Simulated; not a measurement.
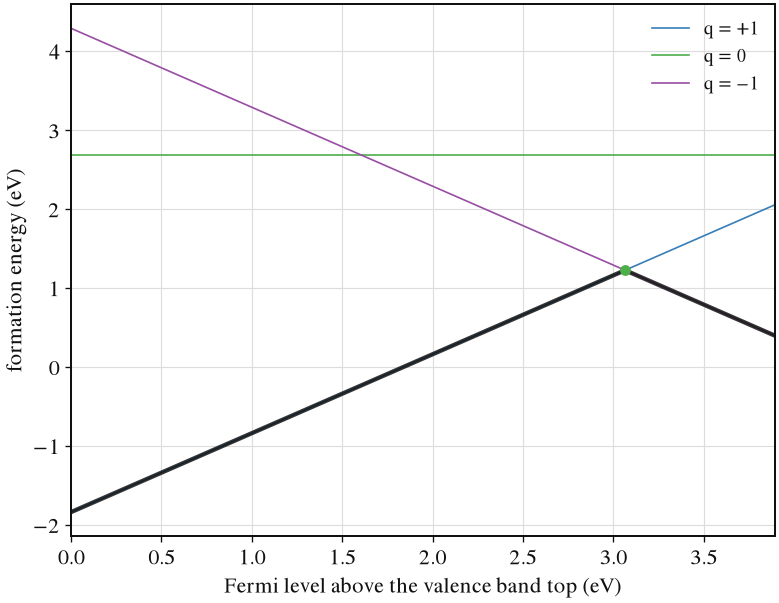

Computed with an electronic-structure code: charge states of a point defect in a periodic supercell, each relaxed, energies over the elements' standard states with the Fermi level at the host's valence band top, point-charge and potential alignment terms added, no band filling term, levels over that top; plane waves with PAW datasets; energies extrapolated to zero smearing. Level: PBEsol, allowed.

```json
{"setting": "host atoms in supercell", "value": "48"}
{"setting": "wave cutoff", "value": "420 eV"}
{"setting": "k mesh", "value": "2×2×2"}
{"setting": "occupations", "value": "Gaussian"}
{"setting": "smearing width", "value": "0.01 eV"}
{"setting": "k shift", "value": "(0.5, 0.5, 0.5) (mesh steps)"}
{"setting": "start displacement", "value": "0 Å"}
{"setting": "defect kind", "value": "interstitial"}
{"setting": "added element", "value": "H"}
{"setting": "defect place", "value": "(0.05, 0.6, 0.0625) (fraction of the host cell vector)"}
{"setting": "host gap", "value": "3.894 eV"}
{"setting": "static dielectric xx yy zz", "value": "(27.31, 27.31, 31.24)"}
```

Cell as given: a = 4.830 Å, b = 4.830 Å, c = 3.210 Å, α = 90.00°, β = 90.00°, γ = 90.00°; 6 atoms.

**Figure.** Formation energy of each charge state against the Fermi level for interstitial (added H) in HfO₂. The thick line follows the lowest charge state; the axis spans the host's computed gap.

The stable charge changes at 3.07 eV (+1/−1) above the valence band top. Of the charges run, the lowest is +1 at the valence band top, +1 at mid-gap and −1 at the conduction band bottom, 3.89 eV higher. Charge 0 is never the lowest although its neighbours on both sides are, a negative-U behaviour. With the Fermi level at mid-gap the formation energy is 0.1 eV against the elements' standard states.

Note: charged cell in a neutralising background; coarse k mesh; potential alignment in doubt; small supercell; symmetry that the supercell leaves at the site kept.

Wall times: PBEsol single point (48 atoms), 11 s on 4 threads of AMD EPYC 9B14 (Zen 4); PBEsol relaxation (3 runs, 49 atoms), 6.6 to 9.5 min each on 4 threads of AMD EPYC 7B13 (Zen 3). Launch command: `dft run input.yaml --threads 4 --pin off --max-ram 10240MiB --backend cpu --events-out ev --progress --plain --runs-dir out`. This isn't a like-for-like benchmark. The machines were shared, and the program was a development build.
